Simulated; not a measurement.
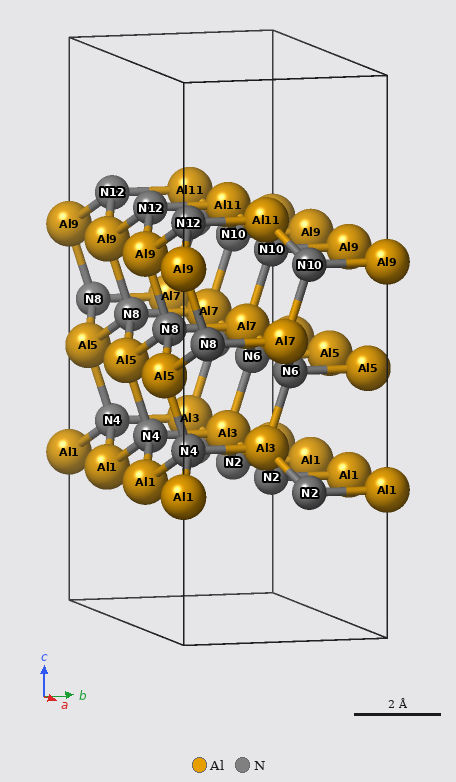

Figure 1. The input geometry (ball-and-stick view of the 3 × 1 repeat of the cell, with the vacuum cut short, seen slightly off an axis; atoms are numbered from 1 in the order of the input). An atom can appear more than once, as a periodic image. Near neighbours in the periodic cell (some may lie outside the picture): Al has 3 N at 1.89 to 1.90 Å; N has 3 Al at 1.89 to 1.90 Å; Al has 4 N at 1.89 to 1.90 Å; N has 4 Al at 1.89 to 1.90 Å.

## Geometry relaxation, with input and output: AlN (part 1 of 3)

- system: AlN (slab, 12 atoms in the cell)
- method: DFT r2SCAN, scalar-relativistic, plane waves, PAW, no spin polarisation

The structure derives from an entry of the Crystallography Open Database. The input holds or restrains some coordinates. It belongs to a series of runs on one base structure; here: clean slab, lower half held. Figures and captions count atoms from 1; the log counts them from 0 in places.

Input:
```yaml
crystal:
  lattice:
    - [3.106665338, 0.0, 0.0]
    - [0.0, 4.9784048454, 0.0]
    - [0.0, 0.0, 23.277719242]
  atoms:
    - { symbol: Al, position: [0.0, 0.9983070976, 0.3651560495] }
    - { symbol: "N", position: [0.0, 0.6166929024, 0.3651560495] }
    - { symbol: Al, position: [0.5, 0.4983070976, 0.4036828925] }
    - { symbol: "N", position: [0.5, 0.1166929024, 0.4036828925] }
    - { symbol: Al, position: [0.5, 0.9983070976, 0.4807365785] }
    - { symbol: "N", position: [0.5, 0.6166929024, 0.4807365785] }
    - { symbol: Al, position: [0.0, 0.4983070976, 0.5192634215] }
    - { symbol: "N", position: [0.0, 0.1166929024, 0.5192634215] }
    - { symbol: Al, position: [0.0, 0.9983070976, 0.5963171075] }
    - { symbol: "N", position: [0.0, 0.6166929024, 0.5963171075] }
    - { symbol: Al, position: [0.5, 0.4983070976, 0.6348439505] }
    - { symbol: "N", position: [0.5, 0.1166929024, 0.6348439505] }
basis:
  ecutwfc: 500
kpoints:
  mp_grid: { grid: [9, 6, 1] }
hamiltonian:
  xc: r2scan
scf:
  occupations: { method: gaussian, width: 0.05 }
output:
  forces: true
  eigenvalues: true
  write_density: true
  write_potential: true
  elf: true
  volumetric_format: npy
relax:
  adjacent_minimum: "off"
  f_tol: 0.03
  max_steps: 70
  constraints: [{ sites: [0, 1, 2, 3, 4, 5] }]
efield:
  axis: 3
  dipole_correction: true
  ramp_width: 0.04
```

Machine: 2 threads of AMD EPYC (Zen 5), 32 GiB of memory available, shared host.

Launch command:
```bash
dft run input.yaml --threads 2 --pin off --max-ram 5120MiB --backend cpu --events-out ev --progress --plain --runs-dir out
```

Log:
```
Engine: dft, x86_64-unknown-linux-gnu
Pseudopotentials: kind: paw
Pseudopotential: Al, paw, valence charge 3, recommended cutoff 500 eV (meta_gga), Al.paw
Pseudopotential: N, paw, valence charge 5, recommended cutoff 500 eV (meta_gga), N.paw
Functional definition: r2SCAN
  parameter k0 = 0.174
  parameter k1 = 0.065
  parameter a1 = 4.9479
  exchange = r2scan_x(k0 = k0, k1 = k1, a1 = a1)
  correlation = r2scan_c
Crystal: 12 atoms, lattice volume = 360.019 Å³
Basis set: ecut = 500 eV, 9161 PW (Γ), exchange–correlation on 96×160×720 points (64 copies of the dense FFT grid, shifted against one another)
Bands: 36, of which v1, the nominal top of the filled ones, is band 24 counted from 1 (23 counted from 0)
Symmetry: 2 space group operations
k-points: 20 of 54 (time reversal used)
Non-local potential: Al, projectors of the file, l = 0: 2, l = 1: 2, l = 2: 1
Non-local potential: N, projectors of the file, l = 0: 2, l = 1: 2, l = 2: 1
PAW form: soft (Blöchl's): semilocal exchange-correlation on the pseudo side does not see the compensation charge
PAW frozen core: Al, regenerated for the run's functional (the file was generated under x = pbe(κ = 0.804, μ = 0.2195149727645171), c = pbe(β = 0.06672455060314922))
PAW frozen core: N, regenerated for the run's functional (the file was generated under x = pbe(κ = 0.804, μ = 0.2195149727645171), c = pbe(β = 0.06672455060314922))
PAW one-centre angular grid: Al, 302 points (default); XC on 160 Gauss nodes
PAW one-centre angular grid: N, 302 points (default); XC on 160 Gauss nodes
Initial density: superposition of atomic densities (neutral atoms: chi_scale 0, normalization atom), corrected by the library's trained network
Initial wavefunctions: pseudopotential atomic-orbital guess
Functional: x = r2scan, c = r2scan; τ floored in thin density (d = 2e-4 eV/Å³)
SCF iter   1: F=—  HF=-5564.769915 eV  |F-HF|=—  |Δ(HF+E_count)|=         —  Δρ=4.78e-3  dr2=1.29e-1  dr2_τ=8.44e-1  ethr=1.77e-3  p=0.000 e·Å  D=7.86e-14 V/Å  ΔV_dip=-0.00 eV  dr2_dipole=1.22e-8  V_vac-E_F(+/−)=4.31/4.31 eV  ⟨swp⟩=9.8  Hψ=4616  notcnv=0  defer=36
efield: sawtooth ramp at fractional position 0.9800 (placed from the atoms, in the widest stretch of the axis that holds none; the zero of the levels goes with the place), width 0.0400; the density the first Hamiltonian is built on has a dipole p = 0.000 e·Å; the dipole correction subtracts the counter field D = 7.86e-14 V/Å, which shifts the + side's vacuum level by -0.00 eV against the − side's; the planar-averaged density in the ramp window peaks in size at 2.9e-6 e/Å³
preconditioner: auto → Resta (q_TF=auto, 1.950 Å⁻¹)  ε∞=2.3  [insulator: Δε(μ)=1.776 eV  Ē_g=12.092 eV  σ=0.050 eV  W_gap=1.00  n_scr=36 (ndim 8)  ℏωp=13.6 eV  f_vac=0.568  D(μ)=0.00/eV (n_scr^D=0)  ε∞_Penn≈2.3  vacuum switching on, ρ_ref=1.1e-2 e/Å³]
SCF iter   2: F=—  HF=-5565.167329 eV  |F-HF|=—  |Δ(HF+E_count)|=   3.97e-1  Δρ=3.51e-3  dr2=2.90e-2  dr2_τ=3.21e-3  ethr=2.68e-4  p=-0.000 e·Å  D=-2.28e-5 V/Å  ΔV_dip=0.00 eV  dr2_dipole=2.11e-8  V_vac-E_F(+/−)=4.18/4.18 eV  ⟨swp⟩=3.6  Hψ=1661  notcnv=0  defer=103
SCF iter   3: F=—  HF=-5565.166119 eV  |F-HF|=—  |Δ(HF+E_count)|=   1.21e-3  Δρ=1.60e-3  dr2=7.74e-3  dr2_τ=7.73e-4  ethr=6.05e-5  p=0.000 e·Å  D=1.13e-5 V/Å  ΔV_dip=-0.00 eV  dr2_dipole=2.60e-9  V_vac-E_F(+/−)=4.27/4.27 eV  ⟨swp⟩=2.9  Hψ=1168  notcnv=0  defer=103
SCF iter   4: F=—  HF=-5565.165979 eV  |F-HF|=—  |Δ(HF+E_count)|=   1.40e-4  Δρ=5.60e-4  dr2=1.63e-3  dr2_τ=2.66e-4  ethr=1.61e-5  p=-0.000 e·Å  D=-5.75e-8 V/Å  ΔV_dip=0.00 eV  dr2_dipole=9.75e-12  V_vac-E_F(+/−)=4.27/4.27 eV  ⟨swp⟩=2.4  Hψ=1234  notcnv=0  defer=103
SCF iter   5: F=—  HF=-5565.165706 eV  |F-HF|=—  |Δ(HF+E_count)|=   2.72e-4  Δρ=1.36e-4  dr2=4.85e-5  dr2_τ=5.68e-6  ethr=3.39e-6  p=0.000 e·Å  D=1.21e-7 V/Å  ΔV_dip=-0.00 eV  dr2_dipole=1.15e-13  V_vac-E_F(+/−)=4.27/4.27 eV  ⟨swp⟩=2.1  Hψ=1129  notcnv=0  defer=103
SCF iter   6: F=-5565.165718 eV  HF=-5565.165718 eV  |F-HF|=8.08e-7  |Δ(HF+E_count)|=   1.12e-5  Δρ=4.82e-5  dr2=9.24e-6  dr2_τ=7.90e-7  ethr=4.69e-8  p=0.000 e·Å  D=1.14e-6 V/Å  ΔV_dip=-0.00 eV  dr2_dipole=1.59e-11  V_vac-E_F(+/−)=4.27/4.27 eV  ⟨swp⟩=27.6  Hψ=9406  notcnv=0
SCF 1 converged in 6 iterations: F = -5565.165718 eV  dr2 = 9.24e-6
  greatest PAW one-centre occupation: 0.797 electrons in one spin orbital (limit 2), on the N atom at site 3 (counted from 0), in its partial waves of l = 0
relax step   1: F+E_penalty+E_count = -5565.16571847 eV  Δ(F+E_penalty+E_count) = +0.000e0 eV  max|allowed force component| = 2.104e0 eV/Å  Δτ_max = 0.0000 Å  (6 SCF iters, dr2 threshold 2.25e-5 eV, accepted)
Initial density: handed on by an earlier stage of this run
Initial wavefunctions: those handed on with the density
iter 1 solved again at ethr=1.94e-4 eV; its pass at ethr=3.10e-3 eV (dr2=9.30e-2 eV) is discarded
SCF iter   1: F=—  HF=-5565.546348 eV  |F-HF|=—  |Δ(HF+E_count)|=         —  Δρ=4.75e-3  dr2=9.32e-2  dr2_τ=1.02e-1  ethr=1.94e-4  p=0.000 e·Å  D=1.10e-6 V/Å  ΔV_dip=-0.00 eV  dr2_dipole=2.58e-4  V_vac-E_F(+/−)=4.18/4.18 eV  ⟨swp⟩=1.9  Hψ=3483  notcnv=0  defer=96
efield: sawtooth ramp at fractional position 0.9800 (handed on by an earlier solve), width 0.0400; the density the first Hamiltonian is built on has a dipole p = 0.000 e·Å; the dipole correction subtracts the counter field D = 1.10e-6 V/Å, which shifts the + side's vacuum level by -0.00 eV against the − side's; the planar-averaged density in the ramp window peaks in size at 2.6e-7 e/Å³
preconditioner: auto → Resta (q_TF=auto, 1.950 Å⁻¹)  ε∞=2.2  [insulator: Δε(μ)=1.802 eV  Ē_g=12.178 eV  σ=0.050 eV  W_gap=1.00  n_scr=36 (ndim 8)  ℏωp=13.6 eV  f_vac=0.580  D(μ)=0.00/eV (n_scr^D=0)  ε∞_Penn≈2.2  vacuum switching on, ρ_ref=1.1e-2 e/Å³]
SCF iter   2: F=—  HF=-5565.549044 eV  |F-HF|=—  |Δ(HF+E_count)|=   2.70e-3  Δρ=2.19e-3  dr2=1.79e-2  dr2_τ=2.76e-3  ethr=1.94e-4  p=-0.010 e·Å  D=-4.88e-3 V/Å  ΔV_dip=0.11 eV  dr2_dipole=1.52e-4  V_vac-E_F(+/−)=4.29/4.17 eV  ⟨swp⟩=3.0  Hψ=1267  notcnv=0  defer=96
SCF iter   3: F=—  HF=-5565.552218 eV  |F-HF|=—  |Δ(HF+E_count)|=   3.17e-3  Δρ=1.10e-3  dr2=4.86e-3  dr2_τ=3.58e-4  ethr=3.73e-5  p=-0.018 e·Å  D=-8.99e-3 V/Å  ΔV_dip=0.21 eV  dr2_dipole=2.18e-4  V_vac-E_F(+/−)=4.39/4.18 eV  ⟨swp⟩=2.0  Hψ=1399  notcnv=0  defer=100
SCF iter   4: F=—  HF=-5565.554619 eV  |F-HF|=—  |Δ(HF+E_count)|=   2.40e-3  Δρ=4.00e-4  dr2=8.25e-4  dr2_τ=7.84e-5  ethr=1.01e-5  p=-0.034 e·Å  D=-1.70e-2 V/Å  ΔV_dip=0.40 eV  dr2_dipole=1.94e-5  V_vac-E_F(+/−)=4.57/4.18 eV  ⟨swp⟩=2.0  Hψ=1199  notcnv=0  defer=102
SCF iter   5: F=—  HF=-5565.554724 eV  |F-HF|=—  |Δ(HF+E_count)|=   1.05e-4  Δρ=1.22e-4  dr2=7.42e-5  dr2_τ=7.93e-6  ethr=1.72e-6  p=-0.033 e·Å  D=-1.66e-2 V/Å  ΔV_dip=0.39 eV  dr2_dipole=1.84e-6  V_vac-E_F(+/−)=4.56/4.18 eV  ⟨swp⟩=2.1  Hψ=1158  notcnv=0  defer=102
SCF iter   6: F=-5565.554782 eV  HF=-5565.554779 eV  |F-HF|=3.30e-6  |Δ(HF+E_count)|=   5.47e-5  Δρ=4.32e-5  dr2=7.93e-6  dr2_τ=8.92e-7  ethr=1.55e-7  p=-0.034 e·Å  D=-1.71e-2 V/Å  ΔV_dip=0.40 eV  dr2_dipole=4.43e-7  V_vac-E_F(+/−)=4.58/4.18 eV  ⟨swp⟩=26.8  Hψ=8988  notcnv=0
SCF 2 converged in 6 iterations: F = -5565.554782 eV  dr2 = 7.93e-6
  greatest PAW one-centre occupation: 0.798 electrons in one spin orbital (limit 2), on the N atom at site 9 (counted from 0), in its partial waves of l = 0
relax step   2: F+E_penalty+E_count = -5565.55478240 eV  Δ(F+E_penalty+E_count) = -3.891e-1 eV  max|allowed force component| = 1.274e0 eV/Å  Δτ_max = 0.1923 Å  (6 SCF iters, dr2 threshold 1.00e-4 eV, accepted)
SCF iter   1: F=—  HF=-5565.725223 eV  |F-HF|=—  |Δ(HF+E_count)|=         —  Δρ=6.37e-3  dr2=1.89e-1  dr2_τ=2.24e-1  ethr=8.88e-4  p=-0.034 e·Å  D=-1.71e-2 V/Å  ΔV_dip=0.40 eV  dr2_dipole=1.40e-4  V_vac-E_F(+/−)=4.57/4.17 eV  ⟨swp⟩=4.0  Hψ=2546  notcnv=0  defer=91
efield: sawtooth ramp at fractional position 0.9800 (handed on by an earlier solve), width 0.0400; the density the first Hamiltonian is built on has a dipole p = -0.034 e·Å; the dipole correction subtracts the counter field D = -1.71e-2 V/Å, which shifts the + side's vacuum level by +0.40 eV against the − side's; the planar-averaged density in the ramp window peaks in size at 1.2e-7 e/Å³
preconditioner: auto → Resta (q_TF=auto, 1.950 Å⁻¹)  ε∞=2.2  [insulator: Δε(μ)=1.825 eV  Ē_g=12.304 eV  σ=0.050 eV  W_gap=1.00  n_scr=36 (ndim 8)  ℏωp=13.6 eV  f_vac=0.581  D(μ)=0.00/eV (n_scr^D=0)  ε∞_Penn≈2.2  vacuum switching on, ρ_ref=1.1e-2 e/Å³]
SCF iter   2: F=—  HF=-5565.700081 eV  |F-HF|=—  |Δ(HF+E_count)|=   2.51e-2  Δρ=2.33e-3  dr2=2.36e-2  dr2_τ=3.98e-3  ethr=3.94e-4  p=-0.038 e·Å  D=-1.92e-2 V/Å  ΔV_dip=0.45 eV  dr2_dipole=1.43e-4  V_vac-E_F(+/−)=4.61/4.16 eV  ⟨swp⟩=3.1  Hψ=1512  notcnv=0  defer=111
SCF iter   3: F=—  HF=-5565.695632 eV  |F-HF|=—  |Δ(HF+E_count)|=   4.45e-3  Δρ=1.13e-3  dr2=4.55e-3  dr2_τ=7.75e-4  ethr=4.91e-5  p=-0.032 e·Å  D=-1.61e-2 V/Å  ΔV_dip=0.37 eV  dr2_dipole=4.53e-5  V_vac-E_F(+/−)=4.54/4.16 eV  ⟨swp⟩=2.1  Hψ=1144  notcnv=0  defer=111
SCF iter   4: F=—  HF=-5565.695412 eV  |F-HF|=—  |Δ(HF+E_count)|=   2.20e-4  Δρ=3.25e-4  dr2=2.72e-4  dr2_τ=1.80e-5  ethr=9.47e-6  p=-0.035 e·Å  D=-1.74e-2 V/Å  ΔV_dip=0.41 eV  dr2_dipole=2.22e-7  V_vac-E_F(+/−)=4.57/4.16 eV  ⟨swp⟩=2.0  Hψ=1203  notcnv=0  defer=111
SCF iter   5: F=—  HF=-5565.695628 eV  |F-HF|=—  |Δ(HF+E_count)|=   2.16e-4  Δρ=1.04e-4  dr2=4.37e-5  dr2_τ=5.50e-6  ethr=5.67e-7  p=-0.036 e·Å  D=-1.79e-2 V/Å  ΔV_dip=0.42 eV  dr2_dipole=3.90e-7  V_vac-E_F(+/−)=4.57/4.16 eV  ⟨swp⟩=2.1  Hψ=1187  notcnv=0  defer=109
SCF iter   6: F=-5565.695637 eV  HF=-5565.695637 eV  |F-HF|=5.07e-7  |Δ(HF+E_count)|=   9.01e-6  Δρ=3.21e-5  dr2=3.84e-6  dr2_τ=5.83e-7  ethr=9.11e-8  p=-0.036 e·Å  D=-1.81e-2 V/Å  ΔV_dip=0.42 eV  dr2_dipole=1.01e-7  V_vac-E_F(+/−)=4.58/4.16 eV  ⟨swp⟩=24.1  Hψ=8981  notcnv=0
SCF 3 converged in 6 iterations: F = -5565.695637 eV  dr2 = 3.84e-6
  greatest PAW one-centre occupation: 0.800 electrons in one spin orbital (limit 2), on the N atom at site 11 (counted from 0), in its partial waves of l = 0
relax step   3: F+E_penalty+E_count = -5565.69563653 eV  Δ(F+E_penalty+E_count) = -1.409e-1 eV  max|allowed force component| = 1.037e0 eV/Å  Δτ_max = 0.1042 Å  (6 SCF iters, dr2 threshold 1.00e-4 eV, accepted)
```
